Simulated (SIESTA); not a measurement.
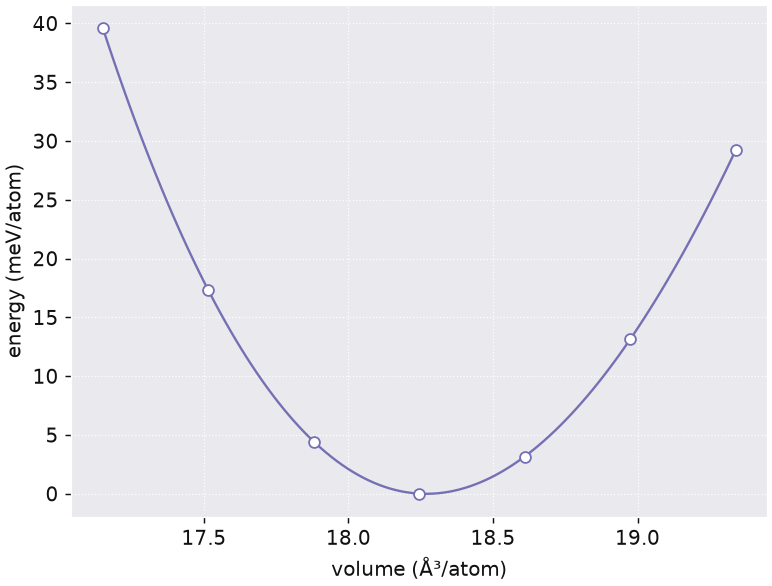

Plotted: energy against volume for WS₂, space group P6_3/mmc (No. 194).

Starting cell:
```
W S
1.0
     3.18000    0.00000    0.00000
    -1.59000    2.75396    0.00000
     0.00000    0.00000   12.50000
W S
2 4
Direct
  0.66667 0.33333 0.75000
  0.33333 0.66667 0.25000
  0.66667 0.33333 0.37500
  0.33333 0.66667 0.87500
  0.66667 0.33333 0.12500
  0.33333 0.66667 0.62500
```

Method: DFT in numerical atomic orbitals with pseudopotentials, no spin polarisation; energies at scaled volumes of the given cell, shape and fractions fixed, counted from the fit's minimum, third-order Birch-Murnaghan fit (SIESTA 5.4.2). Level: PBEsol.

- k mesh: 10×10×3
- occupations: Fermi–Dirac
- smearing width: 0.05 eV
- potentials: PseudoDojo 0.4 standard, converted to PSML, two zetas on semicore shells
- program settings: basis DZP, mesh cutoff 800 Ry

From this curve and the settings, what does the calculation give for the pressure at the same points?

The pressure falls from 12.01 GPa at volume 17.15 Å³/atom to −8.31 GPa at 19.34 Å³/atom, and changes sign near 18.27 Å³/atom.

```
volume (Å³/atom)  pressure (GPa)
           17.15           12.01
           17.52            7.66
           17.88            3.72
           18.25            0.22
           18.61           -2.91
           18.97           -5.79
           19.34           -8.31
```

Caveats: mulliken charges mean little with such far-reaching orbitals; short basis over semicore shells; the atomic fractions, and in a volume scan the shape, are frozen while scaling, which makes layered, chain and framework solids too stiff.

Cost: a run of the PBEsol equation of state behind this (6 atoms in its input) took 15 min of wall time on one thread of Intel Xeon Platinum 8259CL (Skylake/Cascade Lake). The host was shared with other jobs.
